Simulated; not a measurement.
## Run report: TiO$_{2}$, geometry relaxation (part 2 of 2)

TiO$_{2}$ (P4₂/mnm, 6 atoms in the cell); DFT PBE+U, scalar-relativistic, plane waves, PAW, Ueff = 4 eV on Ti d, no spin polarisation; cutoff 420 eV, 6×6×10 k-mesh, Gaussian smearing of 0.02 eV. The structure derives from a Materials Project entry. It belongs to a series of runs on one base structure; here: equal strain along all axes, cell held, atoms relaxed: -1.5 %.

Geometry of the input (Å; fractional positions):
```
4.5707  0.0000  0.0000
0.0000  4.5707  0.0000
0.0000  0.0000  2.9610
Ti 0.5000  0.5000  0.0000
Ti 0.0000  0.0000  0.5000
O  0.6944  0.6944  0.5000
O  0.8056  0.1944  0.0000
O  0.1944  0.8056  0.0000
O  0.3056  0.3056  0.5000
```

```
SCF converged after 3 iterations
Free energy (F): -7270.661504 eV
Harris-Foulkes:  -7270.661504 eV  (|F-HF|=1.13e-8)
Internal energy: -7270.661504 eV  (E = F + TS)
E sigma→0 (E₀):  -7270.661504 eV
Fermi energy:    10.828014 eV
--- Per-component energies (eV) ---
  E_band       = -385.438338
  E_kinetic    = 1249.386688
  E_local      = -3055.977632  (includes V_loc(G=0)·N_el)
  E_nonlocal   = 193.747100
  E_hartree    = 1161.213809
  E_xc         = -494.026648
  E_vxc        = -625.723493  (∫ρ·V_xc dr)
  E_hubbard    = 6.364398  (on-site DFT+U / exact-exchange correction)
  E_vhub       = 4.388621  (the Hubbard potential's part of the band-sum identity)
  E_paw        = -2720.881127  (= ΣΔE_a)
  E_vpaw       = -473.702336  (= ΣTr[D̂ρ^β])
  E_aug_tail   = 0.010292  (compensation charges beyond the density's cutoff)
  E_ewald      = -3610.498384
  E_smearing   = -0.000000  (= −TS)
  E_closure    = 0.000000  (closes the sum)
  Σ components = -7270.661504   (vs F -7270.661504, Δ=0.00e0)
--- Forces (eV/Å), atoms counted from 1 ---
  atom   1  Ti     0.00000000     0.00000000     0.00000000
  atom   2  Ti     0.00000000    -0.00000000     0.00000000
  atom   3  O      0.00067563     0.00067563     0.00000000
  atom   4  O     -0.00067563     0.00067563     0.00000000
  atom   5  O      0.00067563    -0.00067563     0.00000000
  atom   6  O     -0.00067563    -0.00067563     0.00000000
  max |Σ_I F_I| component: 1.30e-18 eV/Å
--- Stress (GPa, compression-positive) ---
        9.831234       0.000000       0.000000
        0.000000       9.831234       0.000000
        0.000000       0.000000      12.329538
  P = ⅓ Tr σ = 10.6640 GPa (106.640 kbar)
--- Band table (eV; the first three rows and the last of 60) ---
  k-point 0: bands = ["-48.2822", "-48.2628", "-24.5528", "-24.5528", "-24.3958", "-24.3958", "-24.3535", "-24.3190", "-8.7414", "-7.4040", "-6.7755", "-6.7755", "3.8225", "4.2728", "4.8713", "5.7353", "5.7353", "6.9501", "6.9501", "7.4703", "8.8262", "9.1336", "9.1336", "9.6604", "12.0328", "12.2315", "12.5021", "12.5559", "12.5559", "13.9434"]
  k-point 1: bands = ["-48.2785", "-48.2604", "-24.5421", "-24.5421", "-24.3941", "-24.3941", "-24.3932", "-24.3615", "-8.6377", "-7.3504", "-6.8139", "-6.8139", "3.9548", "4.3714", "4.9809", "5.6124", "5.6124", "7.1726", "7.1726", "7.1800", "8.4300", "8.9518", "8.9518", "9.5943", "12.2619", "12.3091", "12.4509", "12.6568", "12.6568", "14.1050"]
  k-point 2: bands = ["-48.2679", "-48.2536", "-24.5134", "-24.5134", "-24.4961", "-24.4719", "-24.3904", "-24.3904", "-8.3518", "-7.2205", "-6.9164", "-6.9164", "4.3177", "4.6270", "5.3046", "5.4759", "5.4759", "6.5202", "7.5765", "7.5765", "7.5809", "8.4679", "8.4679", "9.3478", "12.3742", "12.4707", "12.7140", "12.9208", "12.9208", "14.0596"]
  k-point 59: bands = ["-48.2335", "-48.2335", "-24.7576", "-24.7576", "-24.4186", "-24.4186", "-24.4046", "-24.4046", "-7.2847", "-7.2847", "-7.0961", "-7.0961", "4.8629", "4.8629", "4.9304", "4.9304", "6.0126", "6.0126", "6.7776", "6.7776", "8.3705", "8.3705", "8.9288", "8.9288", "12.6877", "12.6877", "13.1064", "13.1064", "13.3460", "13.3460"]
Occupation matrices written to [file]
--- Relaxed structure (4 steps of the walk, 4 accepted, 0 SCFs on fresh bases) ---
  F+E_penalty+E_count = -7270.66150401 eV   max|allowed force component| = 6.756e-4 eV/Å
  atoms:
    - { symbol: Ti, position: [0.5, 0.5, 0.0] }
    - { symbol: Ti, position: [-6.325458859242224e-20, -4.7440941444316725e-20, 0.5] }
    - { symbol: O, position: [0.6958653681545852, 0.6958653681545852, 0.5] }
    - { symbol: O, position: [0.8041346318454148, 0.19586536815458525, 0.0] }
    - { symbol: O, position: [0.19586536815458525, 0.8041346318454148, 0.0] }
    - { symbol: O, position: [0.3041346318454147, 0.3041346318454147, 0.5] }
```

**Trajectory as extended XYZ (Å, eV, eV/Å), 4 frames, from step=1 to step=4**
```
6
Lattice="4.5707 0.0000 0.0000 0.0000 4.5707 0.0000 0.0000 0.0000 2.9610" Properties=species:S:1:pos:R:3:forces:R:3 step=1 energy=-7270.65715
Ti    2.2854    2.2854    0.0000    0.0000   0.0000   0.0000
Ti    0.0000    0.0000    1.4805    0.0000   0.0000   0.0000
O     3.1737    3.1737    1.4805    0.1577   0.1577   0.0000
O     3.6824    0.8883    0.0000   -0.1577   0.1577   0.0000
O     0.8883    3.6824    0.0000    0.1577  -0.1577   0.0000
O     1.3970    1.3970    1.4805   -0.1577  -0.1577   0.0000
6
Lattice="4.5707 0.0000 0.0000 0.0000 4.5707 0.0000 0.0000 0.0000 2.9610" Properties=species:S:1:pos:R:3:forces:R:3 step=2 energy=-7270.66021
Ti    2.2854    2.2854    0.0000    0.0000   0.0000   0.0000
Ti    0.0000    0.0000    1.4805    0.0000   0.0000   0.0000
O     3.1769    3.1769    1.4805    0.0858   0.0858   0.0000
O     3.6793    0.8915    0.0000   -0.0858   0.0858   0.0000
O     0.8915    3.6793    0.0000    0.0858  -0.0858   0.0000
O     1.3939    1.3939    1.4805   -0.0858  -0.0858   0.0000
6
Lattice="4.5707 0.0000 0.0000 0.0000 4.5707 0.0000 0.0000 0.0000 2.9610" Properties=species:S:1:pos:R:3:forces:R:3 step=3 energy=-7270.66150
Ti    2.2854    2.2854    0.0000    0.0000   0.0000   0.0000
Ti    0.0000    0.0000    1.4805    0.0000   0.0000   0.0000
O     3.1806    3.1806    1.4805    0.0007   0.0007   0.0000
O     3.6755    0.8953    0.0000   -0.0007   0.0007   0.0000
O     0.8953    3.6755    0.0000    0.0007  -0.0007   0.0000
O     1.3901    1.3901    1.4805   -0.0007  -0.0007   0.0000
6
Lattice="4.5707 0.0000 0.0000 0.0000 4.5707 0.0000 0.0000 0.0000 2.9610" Properties=species:S:1:pos:R:3:forces:R:3 step=4 energy=-7270.66150
Ti    2.2854    2.2854    0.0000    0.0000   0.0000   0.0000
Ti    0.0000    0.0000    1.4805    0.0000   0.0000   0.0000
O     3.1806    3.1806    1.4805    0.0007   0.0007   0.0000
O     3.6755    0.8953    0.0000   -0.0007   0.0007   0.0000
O     0.8953    3.6755    0.0000    0.0007  -0.0007   0.0000
O     1.3901    1.3901    1.4805   -0.0007  -0.0007   0.0000
```

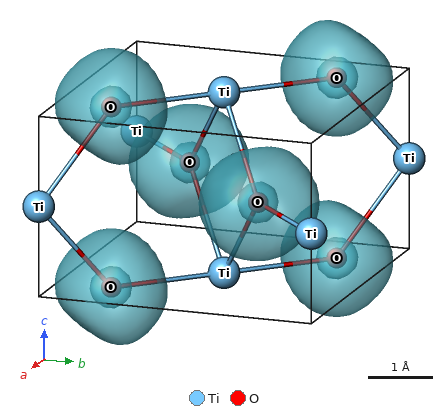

*Isosurface of the electron localisation function at 0.65 (cyan), seen slightly off an axis. Core shells and regions of very low density are left out. Sticks mark near contacts. The outline is the cell set on symmetry axes.*

Values along some short contacts: Ti–O (1.95 Å): the ELF is about 0.20 at the midpoint. The fields are those of the smooth PAW valence density.

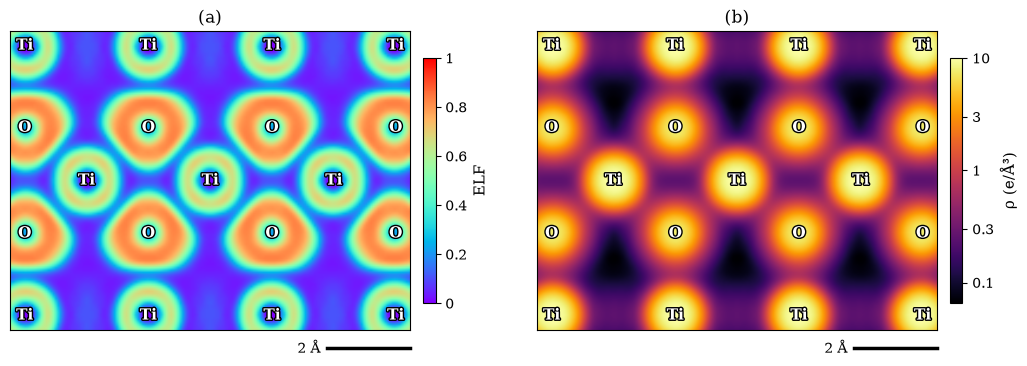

*(a) electron localisation function; (b) valence pseudo-density on the (11̄0) plane of the conventional cell.*

The section cuts through Ti and O sites. Ti–O (1.95 Å): ρ is about 0.74 e/Å³ halfway; the ELF is about 0.20 at the midpoint. Away from the nuclei the density in this plane falls to 0.07 e/Å³ at its lowest. The strong features right at Ti lie inside the PAW spheres (semicore, d or f shells) and say nothing about bonding.

**Summary**

| quantity | value |
| --- | --- |
| outcome | converged |
| space group (tolerance 0.01 Å) | P4₂/mnm (136) |
| electrons treated | 48 |
| free energy | −7270.6615 eV |
| Fermi energy | 10.828 eV |
| gap on the k-point mesh | 2.34 eV |
| pressure | 10.66 GPa |
| final volume | 61.86 Å³ |
| largest force (length of the vector) at the end | 0.001 eV/Å |
| final cell | a = 4.571 Å, b = 4.571 Å, c = 2.961 Å, α = 90.00°, β = 90.00°, γ = 90.00° |
| wall time | 28 s |
| peak memory | 0.46 GiB |

**Remarks**

The program warns: the SCF threshold is looser than advised for the printed stress. The cell is under a pressure of 10.7 GPa at this level, so it is not at its volume of zero pressure.
